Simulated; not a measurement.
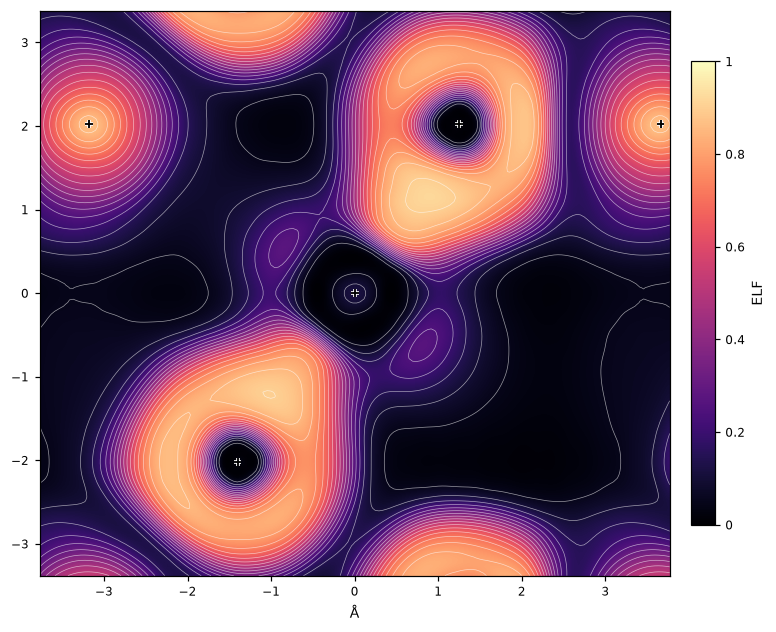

The electron localisation function on a plane through atoms (crosses mark nuclei in the plane).

Level of theory: DFT PBE, scalar-relativistic, plane waves, PAW.

Candidates:
A. ZrIr, a = 3.20 Å, b = 3.20 Å, c = 3.20 Å, α = 90.00°, β = 90.00°, γ = 90.00°. Space group Pm-3m; changed on purpose from its base cell (volume × 0.91); computed pressure about 22 GPa in this cell; computed without spin polarisation.
B. NbAs2, a = 9.43 Å, b = 3.41 Å, c = 7.87 Å, α = 90.00°, β = 119.40°, γ = 90.00°. Space group C2/m.
C. AlAgS2, a = 3.50 Å, b = 3.50 Å, c = 6.84 Å, α = 90.00°, β = 90.00°, γ = 120.00°. Space group P3m1; computed pressure about 2 GPa in this cell.

> Which system is this?

Candidate C: AlAgS2 on the (110) plane of the conventional cell, which holds Al, Ag and S. Al–S (2.37 Å): the ELF peaks at about 0.90 between the atoms. Ag–S (2.41 Å): the ELF peaks at about 0.90 in the valence shell of S, 0.8 Å from its nucleus, and is about 0.30 at the midpoint.

Wall time of the runs: PBE relaxation (4 atoms), 35 s on one thread of Arm Neoverse V1; PBE single point (2 runs, 2 to 6 atoms), 2.9 s to 4.9 min each on one thread of Arm Neoverse V2. Each time covers all that its run computed. The hosts were shared with other jobs. The program was a development build.
